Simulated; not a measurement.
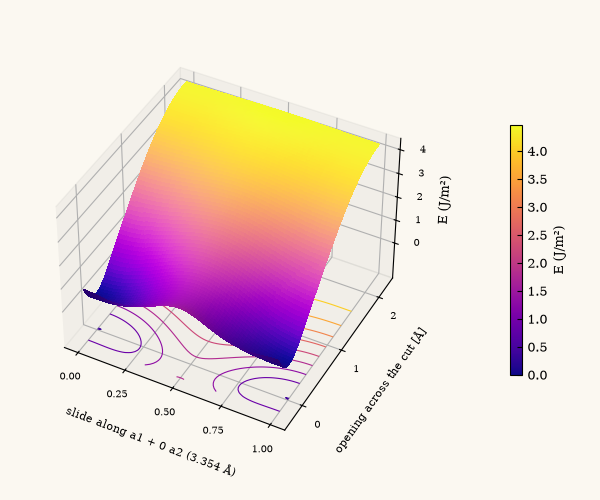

Energy landscape of InGaN₂ (P3m1, No. 156; 8 atoms in the cell). Rigid slide and opening across a plane, one cut a cell; the plane is (0 0 1) of the conventional cell, and the faces at the cut hold N and In. Coordinates scanned: (1) slide along a1 + 0 a2 (3.354 Å); (2) opening across the cut. Nothing is relaxed (rigid halves). Grid: 6 × 5 points; 20 points were computed and 10 follow by symmetry. Points are written as (first, second). Energies: J/m², counted from the lowest grid point. The band gap closes in part of the range. The calculation used an electronic-structure code, DFT PBEsol, scalar-relativistic, plane waves, PAW. Settings: cutoff 520 eV, k-mesh 11×11×3 in the order of the run's cell vectors, gaussian smearing 0.03 eV, no spin polarisation.

In the figure: a relief with its contours projected below. Between grid points the surface is interpolated. 

Question: Where are the wells?

Answer: The lowest grid point is at (0.000, 0.00 Å). It is the only kind of minimum in the scanned range. The highest grid point, (0.500, 2.20 Å), lies 4.46 J/m² above the lowest. On the interpolated surface the easiest way out of the lowest well to its copy in the next cell or period passes a barrier of about 1.4 J/m².

Each point was launched as `dft run input.yaml --threads 2 --pin off --max-ram 4096MiB --backend cpu --events-out ev --progress --plain --runs-dir out`. The whole map (20 points run) took 38 min on 2 threads of Arm Neoverse N1, on a shared host.

PAW datasets: the set soft_1.
